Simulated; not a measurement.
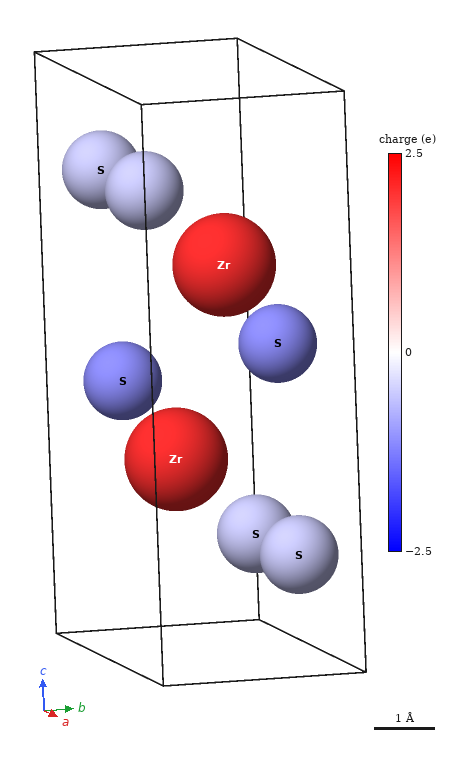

Structure drawing (spheres-only), viewed slightly off an axis. The simulation cell is drawn as a box. The atoms of this ZrS3 cell are coloured by their Bader charge.

Computational set-up: DFT PBE, scalar-relativistic, plane waves, PAW, a cutoff energy of 420 eV, a 6×8×4 sampling of the Brillouin zone, Gaussian smearing of 0.02 eV, no spin polarisation.

**Which way does the charge move?**

Most positive: Zr; most negative: S. Charges: about Zr +2.0 e; S -1.1 to -0.5 e.

Source of the structure: a structure listed in the Materials Project. Earlier steps of the study, as a rule a relaxation of our own, may have changed the cell and positions, so they can lie some per cent off the listed ones. A calculation with the program used it as input.

Cost: a run of the PBE single point behind this (8 atoms in its input) took 3.2 min (wall time) on one thread of Arm Neoverse V2, with a peak memory of 1.1 GiB. The host was shared, so the time is rough. The program was a development build.
